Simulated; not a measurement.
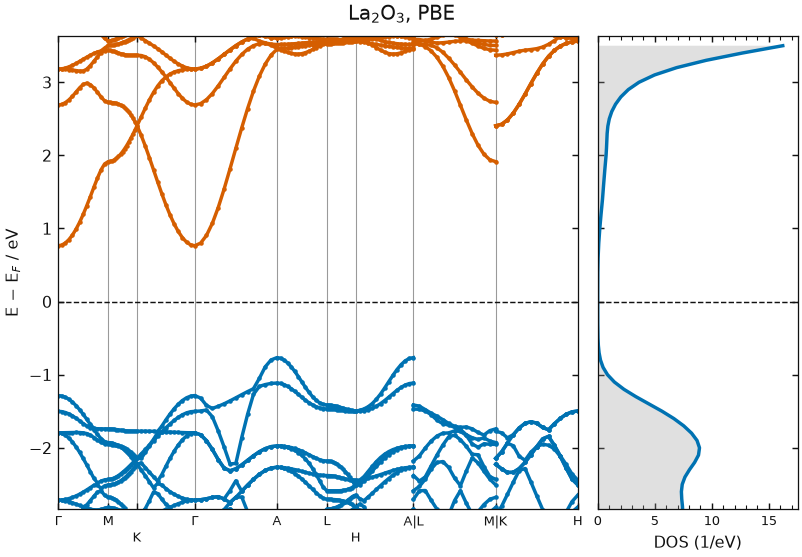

Band structure and density of states. Energies are counted from the Fermi level. The DOS curve is built from the levels of the k mesh with Gaussians 0.55 eV wide, which also blur the band edges; ripples of that width can come from the mesh.

Input of the run:

```yaml
crystal:
  lattice:
    - [6.2667802772, 0.0, 0.0]
    - [-3.1333901386, 5.42719092, 0.0]
    - [0.0, 0.0, 3.299766]
  atoms:
    - { symbol: La, position: [0.6666666667, 0.3333333333, 0.5] }
    - { symbol: La, position: [0.3333333333, 0.6666666667, 0.5] }
    - { symbol: O, position: [0.50801399, 0.0, 0.0] }
    - { symbol: O, position: [0.0, 0.50801399, 0.0] }
    - { symbol: O, position: [0.49198601, 0.49198601, 0.0] }
hamiltonian:
  xc: pbe
  pseudopotentials: { kind: paw }
kpoints:
  mp_grid: { grid: [5, 5, 8] }
  band_path:
    path:
      - [[0.0, 0.0, 0.0], [0.5, 0.0, 0.0], [0.3333333333, 0.3333333333, 0.0], [0.0, 0.0, 0.0], [0.0, 0.0, 0.5], [0.5, 0.0, 0.5], [0.3333333333, 0.3333333333, 0.5], [0.0, 0.0, 0.5]]
      - [[0.5, 0.0, 0.5], [0.5, 0.0, 0.0]]
      - [[0.3333333333, 0.3333333333, 0.0], [0.3333333333, 0.3333333333, 0.5]]
    npoints: 14
scf:
  occupations: { method: fermi_dirac, width: 0.05 }
  n_extra_bands: 12
output:
  forces: true
  stress: true
  eigenvalues: true
  fatbands: false
  write_density: true
  write_potential: true
  elf: true
  volumetric_format: npy
```

System: La₂O₃, space group P-62m (No. 189), 5 atoms in the cell.

Level of theory: PBE, built-in PAW, no spin polarisation, no spin-orbit coupling, 5×5×8 k mesh, 420 eV cutoff.

### What does the band structure say about the gap?

A semiconductor. The gap along this path is 1.53 eV and indirect, from the valence-band top at A to the conduction-band bottom at Γ; the smallest direct gap is 2.05 eV, at Γ.

### Where is the tallest peak of the filled states in the window?

Within the window shown, the tallest peak of the filled states lies 1.2 eV under the valence-band top, at about 8.9 states per eV and cell.

### How much do the top valence band and the lowest conduction band disperse along the path?

The top valence band spans 1.1 eV and the lowest conduction band 2.8 eV.

Spin-orbit coupling is left out, which matters for La. Semilocal functionals put the empty 4f levels of La too low. LDA, GGA and most meta-GGA functionals understate gaps. The usual form of La2O3 is the A type (P-3m1).

Cost: a run of the PBE band structure behind this (5 atoms in its input) took 17 s of wall time on one thread of Intel Xeon at 2.3 GHz. Launch command: `dft run input.yaml --threads 1 --pin off --max-ram 3584MiB --backend cpu --events-out ev --progress --plain --runs-dir out`. The host was shared, and the program was a development build.
